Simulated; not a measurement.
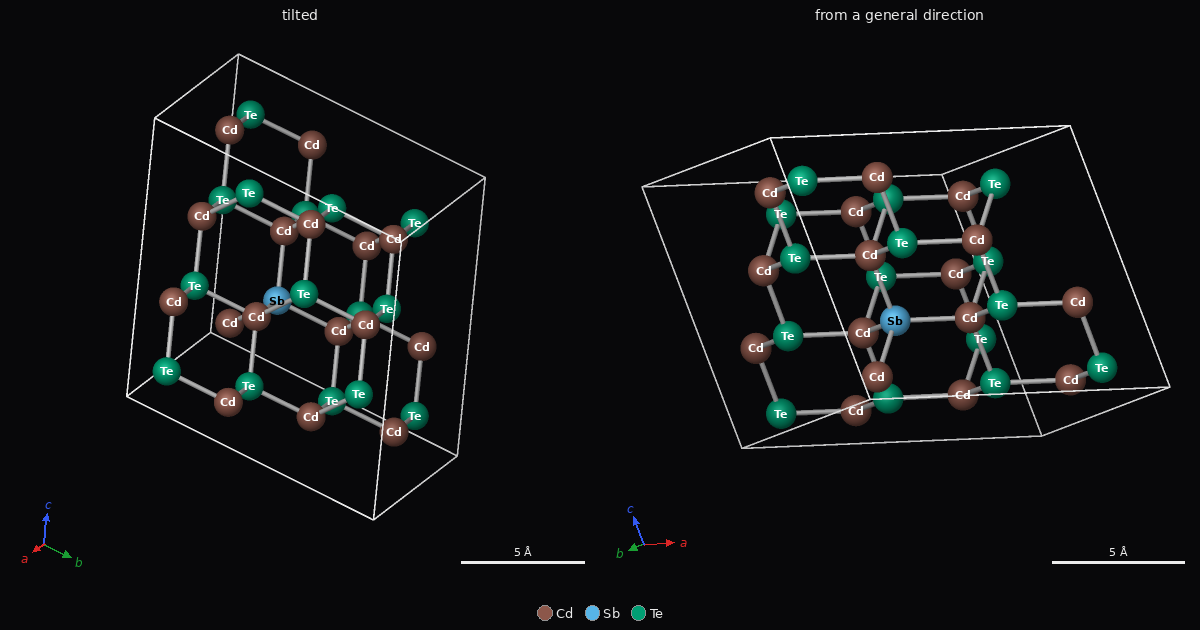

Crystal structure, ball-and-stick style, seen slightly off an axis and from a general direction. The supercell is drawn as a box. The host is CdTe, in a cell of 32 sites, and the cell carries a charge of +1.

What imperfection does the supercell contain?

Antimony on a tellurium site (a substitutional impurity). It is bonded to four Cd in a tetrahedral arrangement at about 2.9 Å.

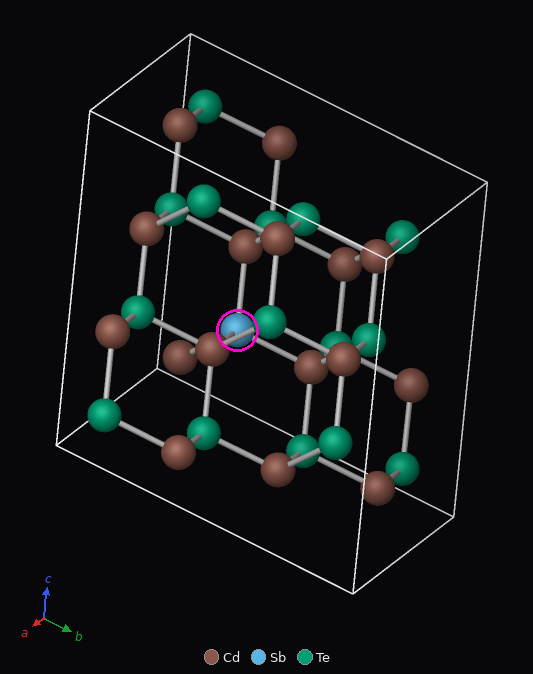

The same cell with a ring at the defect's site.

The atoms were relaxed in the host's cell with DFT PBE, scalar-relativistic, plane waves, PAW.

The PBE relaxation behind this (32 atoms in its input) took 96 s (wall time) on 4 threads of Intel Xeon Platinum 8259CL (Skylake/Cascade Lake), with a peak memory of 3.9 GiB. The machine was shared, and the program was a development build.
